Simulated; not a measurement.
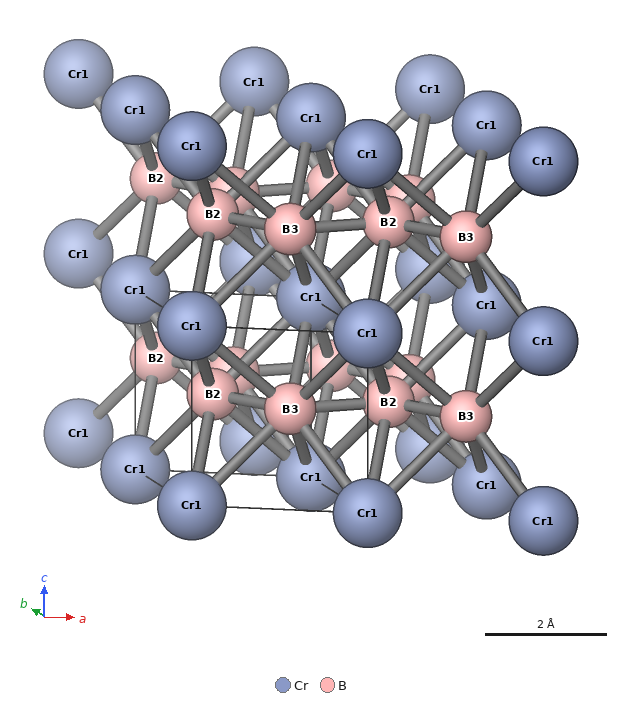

*The structure as given in the input (ball-and-stick view of the cell of the calculation, repeated 2 × 2 × 2, seen slightly off an axis; atoms are numbered from 1 in the order of the input). An atom can appear more than once, as a periodic image.*

Near neighbours in the periodic cell (some may lie outside the picture): Cr has 12 B at 2.30 Å; B has 3 B at 1.72 Å and 6 Cr at 2.30 Å.

# CrB$_{2}$: density-of-states calculation (part 1 of 2)

The run: density-of-states calculation of CrB$_{2}$ (P6/mmm, 3 atoms in the cell). Method and program: DFT PBE0 form with exact-exchange fraction 0.4, scalar-relativistic, plane waves, PAW, spin-polarised.

The structure derives from an entry of the Crystallography Open Database. Figures and captions count atoms from 1; the log counts them from 0 in places.

### What the program printed
```
Warning: output.stress: scf.convergence.dr2_threshold = 1e-7 eV (the SCF's general default) is looser than the 3e-10 eV advised for a printed stress (1e-10 eV for each atom of the cell: 3). What an SCF threshold leaves in a stress goes as its square root, and in the free energy as the threshold itself, and one threshold admits the most on a small cell: of the crystals measured, under no hybrid functional and no lock of the moments, on runs that ended without the residual-converged pass, on stresses that held no estimate of that error, the worst erred by over 100 MPa in a component at 1e-7 eV an atom and by under 5 at 1e-10. Set scf.convergence.dr2_threshold to 3e-10 eV or tighter. The threshold is an SCF's pass mark: one that does not reach it within its budget of iterations ends unconverged, or closes short of it on a stop that the run arms, and scf.convergence.dr2_threshold's page says what that costs each kind of run
Warning: output.stress: scf.exx.energy_threshold = 1e-6 eV is looser than the 3e-8 eV advised for a stress under a hybrid functional (1e-8 eV for each atom of the cell: 3). Every SCF of the exchange loop can meet its threshold on dr2 while the loop round them stops early: no threshold on dr2 bounds what that leaves in the stress. Set scf.exx.energy_threshold to 3e-8 eV or tighter. The threshold is the loop's pass mark: a loop that does not reach it within its budget of cycles ends unconverged, and scf.exx.energy_threshold's page has the law
scf.n_extra_bands = 11 over 10 filled bands (N_el = 20.0): the run solves 21 bands
Engine: dft, aarch64-unknown-linux-gnu
Pseudopotentials: kind: paw
Pseudopotential: Cr, paw, valence charge 14, recommended cutoff 420 eV (normal), Cr.paw
Pseudopotential: B, paw, valence charge 3, recommended cutoff 420 eV (normal), B.paw
Functional definition: unnamed
  parameter a_1 = 0.4
  exchange = (1 - a_1)*pbe_x + a_1*exact_x
  correlation = pbe_c
Crystal: 3 atoms, lattice volume = 23.452 Å³
Basis set: ecut = 420 eV, 443 PW (Γ), exchange–correlation on 40×40×48 points (8 copies of the dense FFT grid, shifted against one another)
Bands: 21, of which v1, the nominal top of the filled ones, is band 10 counted from 1 (9 counted from 0)
Symmetry: 24 space group operations
Space group: P6/mmm (ITA 191), of the structure as read, at distance tolerance 2.9e-5 Å
Magnetic group: BNS 191.233 (UNI 1463), of the structure as read, at distance tolerance 2.9e-5 Å
k-points: 40 of 384
Non-local potential: Cr, projectors of the file, l = 0: 3, l = 1: 2, l = 2: 3, l = 3: 1
Non-local potential: B, projectors of the file, l = 0: 2, l = 1: 2, l = 2: 1
PAW form: soft (Blöchl's): semilocal exchange-correlation on the pseudo side does not see the compensation charge
PAW frozen core: Cr, regenerated for the run's functional, and the local potential with it (the file was generated under x = pbe(κ = 0.804, μ = 0.2195149727645171), c = pbe(β = 0.06672455060314922))
PAW frozen core: B, regenerated for the run's functional, and the local potential with it (the file was generated under x = pbe(κ = 0.804, μ = 0.2195149727645171), c = pbe(β = 0.06672455060314922))
PAW one-centre angular grid: Cr, 590 points (default); XC on 64 Gauss nodes
PAW one-centre angular grid: B, 110 points (default); XC on 64 Gauss nodes
Initial density: superposition of atomic densities (chi_scale 0.1, normalization cell)
Starting moments: Σ|m| = 2 μB on 1 of 3 sites
Initial wavefunctions: pseudopotential atomic-orbital guess
Functional: x = pbe(κ = 0.804, μ = 0.2195149727645171), c = pbe(β = 0.06672455060314922), warm-up for x = 0.6 pbe(κ = 0.804, μ = 0.2195149727645171) + 0.4 exact, c = pbe(β = 0.06672455060314922)
SCF iter   1: F=—  HF=-3696.615042 eV  |F-HF|=—  |Δ(HF+E_count)|=         —  Δρ=2.52e-1 (↑2.52e-1 ↓9.81e-2)  dr2=3.51e1  dr2_m=1.76e0  M=0.841 μB ∫|m|=0.877 μB  β_m=0.30  ethr=1.00e-1  ⟨swp⟩=5.1  Hψ=5254  notcnv=0
preconditioner: auto → none  [metal: Δε(μ)=0.014 eV  Ē_g=15.326 eV  σ=0.050 eV  W_gap=0.15  n_scr=8 (ndim 8)  ℏωp=26.6 eV  f_vac=0.000  D(μ)=1.58/eV (n_scr^D=20)  sad-step TF]
SCF iter   2: F=—  HF=-3691.160712 eV  |F-HF|=—  |Δ(HF+E_count)|=    5.45e0  Δρ=6.21e-2 (↑6.21e-2 ↓4.05e-2)  dr2=3.05e0  dr2_m=1.62e-1  M=1.279 μB ∫|m|=1.326 μB  β_m=0.30  ethr=1.00e-1  ⟨swp⟩=2.8  Hψ=3483  notcnv=0
iter 3 solved again at ethr=8.85e-4 eV; its pass at ethr=1.53e-2 eV (dr2=1.77e-1 eV) is discarded
SCF iter   3: F=—  HF=-3690.595171 eV  |F-HF|=—  |Δ(HF+E_count)|=   5.66e-1  Δρ=2.91e-2 (↑1.96e-2 ↓2.91e-2)  dr2=1.79e-1  dr2_m=3.08e-2  M=1.365 μB ∫|m|=1.479 μB  β_m=1.00  ethr=8.85e-4  ⟨swp⟩=2.3  Hψ=6910  notcnv=0  defer=2
SCF iter   4: F=—  HF=-3690.568508 eV  |F-HF|=—  |Δ(HF+E_count)|=   2.67e-2  Δρ=1.18e-2 (↑1.18e-2 ↓4.98e-3)  dr2=5.84e-2  dr2_m=4.24e-3  M=1.324 μB ∫|m|=1.445 μB  β_m=0.30  ethr=8.85e-4  ⟨swp⟩=3.2  Hψ=4810  notcnv=0  defer=1
SCF iter   5: F=—  HF=-3690.571644 eV  |F-HF|=—  |Δ(HF+E_count)|=   3.14e-3  Δρ=6.19e-3 (↑5.40e-3 ↓6.19e-3)  dr2=2.25e-2  dr2_m=8.54e-4  M=1.338 μB ∫|m|=1.471 μB  β_m=1.00  ethr=2.92e-4  ⟨swp⟩=3.0  Hψ=3685  notcnv=0
SCF iter   6: F=—  HF=-3690.583738 eV  |F-HF|=—  |Δ(HF+E_count)|=   1.21e-2  Δρ=1.59e-3 (↑1.59e-3 ↓1.42e-3)  dr2=1.82e-4  dr2_m=3.84e-4  M=1.329 μB ∫|m|=1.450 μB  β_m=0.30  ethr=1.12e-4  ⟨swp⟩=2.9  Hψ=3560  notcnv=0
SCF iter   7: F=—  HF=-3690.586613 eV  |F-HF|=—  |Δ(HF+E_count)|=   2.87e-3  Δρ=1.86e-3 (↑1.64e-3 ↓1.86e-3)  dr2=1.45e-4  dr2_m=5.99e-4  M=1.321 μB ∫|m|=1.439 μB  β_m=0.30  ethr=9.11e-7  ⟨swp⟩=3.0  Hψ=2870  notcnv=0
Mixer restart at iter 7: flushing history
spin-set hold released at iteration 7 (site moments contracting): the magnetisation degrees of freedom join the quasi-Newton model from the next iteration; the mixer history was flushed
SCF iter   8: F=—  HF=-3690.588258 eV  |F-HF|=—  |Δ(HF+E_count)|=   1.64e-3  Δρ=2.09e-3 (↑1.73e-3 ↓2.09e-3)  dr2=1.04e-4  dr2_m=7.50e-4  M=1.313 μB ∫|m|=1.428 μB  β_m=0.56  ethr=7.25e-7  ⟨swp⟩=2.8  Hψ=2630  notcnv=0
SCF iter   9: F=—  HF=-3690.591316 eV  |F-HF|=—  |Δ(HF+E_count)|=   3.06e-3  Δρ=3.48e-3 (↑3.48e-3 ↓1.56e-3)  dr2=1.02e-3  dr2_m=1.35e-3  M=1.274 μB ∫|m|=1.373 μB  β_m=0.82  ethr=5.18e-7  ⟨swp⟩=3.4  Hψ=3444  notcnv=0
SCF iter  10: F=—  HF=-3690.592119 eV  |F-HF|=—  |Δ(HF+E_count)|=   8.03e-4  Δρ=3.56e-3 (↑7.99e-4 ↓3.56e-3)  dr2=3.25e-3  dr2_m=8.20e-4  M=1.252 μB ∫|m|=1.353 μB  β_m=0.26  ethr=5.18e-7  ⟨swp⟩=3.9  Hψ=3746  notcnv=0
SCF iter  11: F=—  HF=-3690.592226 eV  |F-HF|=—  |Δ(HF+E_count)|=   1.07e-4  Δρ=2.49e-3 (↑2.49e-3 ↓2.30e-3)  dr2=1.17e-5  dr2_m=1.23e-3  M=1.219 μB ∫|m|=1.310 μB  β_m=0.96  ethr=5.18e-7  ⟨swp⟩=3.3  Hψ=3224  notcnv=0
SCF iter  12: F=—  HF=-3690.592460 eV  |F-HF|=—  |Δ(HF+E_count)|=   2.34e-4  Δρ=3.43e-3 (↑3.43e-3 ↓1.75e-3)  dr2=9.68e-4  dr2_m=1.41e-3  M=1.214 μB ∫|m|=1.302 μB  β_m=0.40  ethr=5.84e-8  ⟨swp⟩=3.7  Hψ=3430  notcnv=0
SCF iter  13: F=—  HF=-3690.593107 eV  |F-HF|=—  |Δ(HF+E_count)|=   6.47e-4  Δρ=2.92e-3 (↑2.92e-3 ↓2.11e-3)  dr2=1.78e-4  dr2_m=1.35e-3  M=1.176 μB ∫|m|=1.261 μB  β_m=0.41  ethr=5.84e-8  ⟨swp⟩=3.3  Hψ=3359  notcnv=0
SCF iter  14: F=—  HF=-3690.594099 eV  |F-HF|=—  |Δ(HF+E_count)|=   9.92e-4  Δρ=2.01e-3 (↑2.01e-3 ↓1.31e-3)  dr2=1.48e-4  dr2_m=5.87e-4  M=1.131 μB ∫|m|=1.208 μB  β_m=0.33  ethr=5.84e-8  ⟨swp⟩=4.0  Hψ=3519  notcnv=0
SCF iter  15: F=—  HF=-3690.594300 eV  |F-HF|=—  |Δ(HF+E_count)|=   2.01e-4  Δρ=9.35e-4 (↑7.68e-4 ↓9.35e-4)  dr2=2.41e-5  dr2_m=1.53e-4  M=1.098 μB ∫|m|=1.159 μB  β_m=1.00  ethr=5.84e-8  ⟨swp⟩=4.0  Hψ=3597  notcnv=0
SCF iter  16: F=—  HF=-3690.594397 eV  |F-HF|=—  |Δ(HF+E_count)|=   9.69e-5  Δρ=2.38e-4 (↑1.52e-4 ↓2.38e-4)  dr2=4.35e-6  dr2_m=7.06e-6  M=1.105 μB ∫|m|=1.169 μB  β_m=0.95  ethr=5.84e-8  ⟨swp⟩=3.0  Hψ=3242  notcnv=0
SCF iter  17: F=—  HF=-3690.594401 eV  |F-HF|=—  |Δ(HF+E_count)|=   3.82e-6  Δρ=4.72e-5 (↑1.95e-5 ↓4.72e-5)  dr2=3.03e-7  dr2_m=1.98e-7  M=1.107 μB ∫|m|=1.172 μB  β_m=0.97  ethr=2.18e-8  ⟨swp⟩=3.0  Hψ=3128  notcnv=0
SCF iter  18: F=—  HF=-3690.594401 eV  |F-HF|=—  |Δ(HF+E_count)|=   1.34e-8  Δρ=2.60e-5 (↑2.60e-5 ↓2.00e-5)  dr2=2.49e-8  dr2_m=1.08e-7  M=1.107 μB ∫|m|=1.172 μB  β_m=0.99  ethr=1.51e-9  ⟨swp⟩=3.0  Hψ=3043  notcnv=0
SCF iter  19: F=—  HF=-3690.594401 eV  |F-HF|=—  |Δ(HF+E_count)|=   6.21e-7  Δρ=7.57e-5 (↑7.57e-5 ↓7.38e-5)  dr2=3.40e-8  dr2_m=1.19e-6  M=1.106 μB ∫|m|=1.170 μB  β_m=0.99  ethr=1.24e-10  ⟨swp⟩=3.8  Hψ=3436  notcnv=0
SCF iter  20: F=—  HF=-3690.594401 eV  |F-HF|=—  |Δ(HF+E_count)|=   6.66e-7  Δρ=8.82e-6 (↑8.82e-6 ↓6.80e-6)  dr2=1.09e-9  dr2_m=1.31e-8  M=1.107 μB ∫|m|=1.171 μB  β_m=0.93  ethr=1.24e-10  ⟨swp⟩=3.1  Hψ=3262  notcnv=0
SCF iter  21: F=-3690.594401 eV  HF=-3690.594401 eV  |F-HF|=1.12e-10  |Δ(HF+E_count)|=   6.58e-9  Δρ=1.49e-6 (↑1.49e-6 ↓1.31e-6)  dr2=1.75e-11  dr2_m=4.18e-10  M=1.107 μB ∫|m|=1.172 μB  ethr=5.46e-12  ⟨swp⟩=3.3  Hψ=3212  notcnv=0
SCF 1 converged in 21 iterations: F = -3690.594401 eV  dr2 = 1.75e-11
  greatest PAW one-centre occupation: 1.000 electrons in one spin orbital (limit 2), on the Cr atom at site 0 (counted from 0), in its partial waves of l = 0
Initial density: handed on by an earlier stage of this run
Starting moments: Σ|m| = 2 μB on 1 of 3 sites; this step starts from the density that it was given
Initial wavefunctions: those handed on with the density
Functional: x = 0.6 pbe(κ = 0.804, μ = 0.2195149727645171) + 0.4 exact, c = pbe(β = 0.06672455060314922)
Frozen-core exchange: fock
iter 1 solved again at ethr=1.10e-3 eV; its pass at ethr=1.00e-1 eV (dr2=2.21e-1 eV) is discarded
```

The run behind this (3 atoms in its input) took 52 s (wall time) on 4 threads of Arm Neoverse V1, with a peak memory of 1.4 GiB. Launch command: `dft run input.yaml --threads 4 --pin off --max-ram 8192MiB --backend cpu --events-out ev --progress --plain --runs-dir out`. The host was shared, and the program was a development build.
